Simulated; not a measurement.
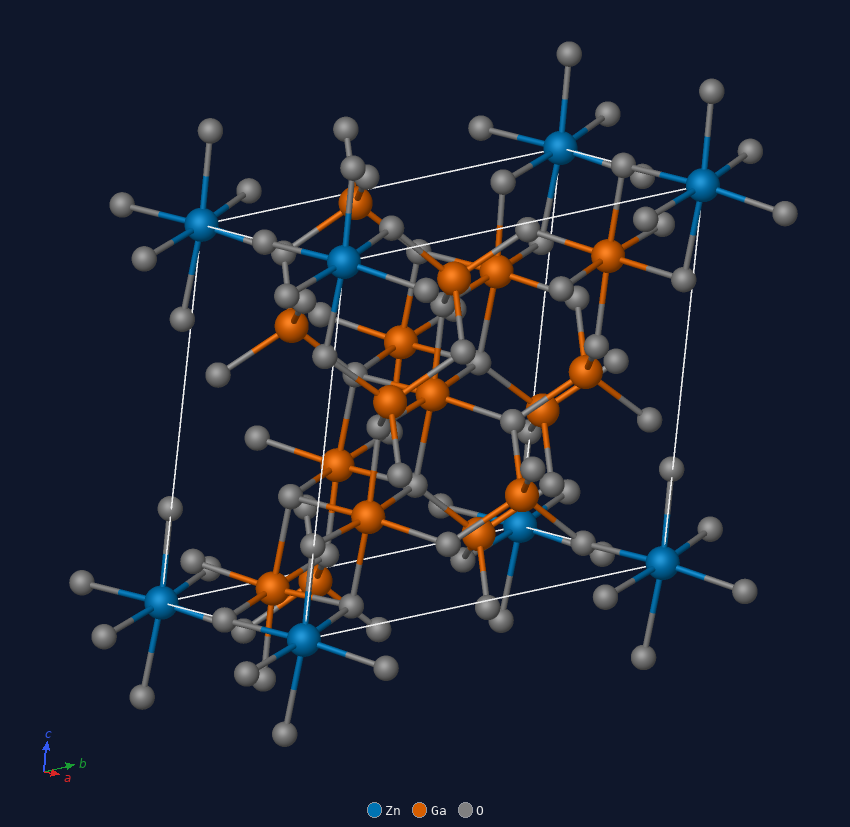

Ball-and-stick drawing of the structure, looking slightly off an axis. One simulation cell is outlined, and atoms on its boundary appear in each equivalent place. Some atoms of the next cells are drawn as well.

Edges and angles: a = 7.54 Å, b = 7.65 Å, c = 8.42 Å, α = 72.48°, β = 75.38°, γ = 67.31°.

Bond cut-offs: Ga–O up to 2.32 Å, O–Zn up to 2.44 Å (cut-off distances).

The composition is ZnGa15O24.

What does the coordination shell of Zn look like?

Answer. Six O in a distorted octahedral arrangement at about 2.0 to 2.1 Å.

In how many dimensions do the bonds extend?

Answer. The bonds build a three-dimensional framework.

The starting point was a structure listed in the Materials Project, repeated into a supercell with a point defect put in. The atoms were relaxed in a fixed cell with DFT PBEsol, scalar-relativistic, plane waves, PAW.

The PBEsol relaxation behind this (40 atoms in its input) took 3.6 min on 8 threads of Arm Neoverse V1, with a peak memory of 3.6 GiB. The host was shared, and the program was a development build.
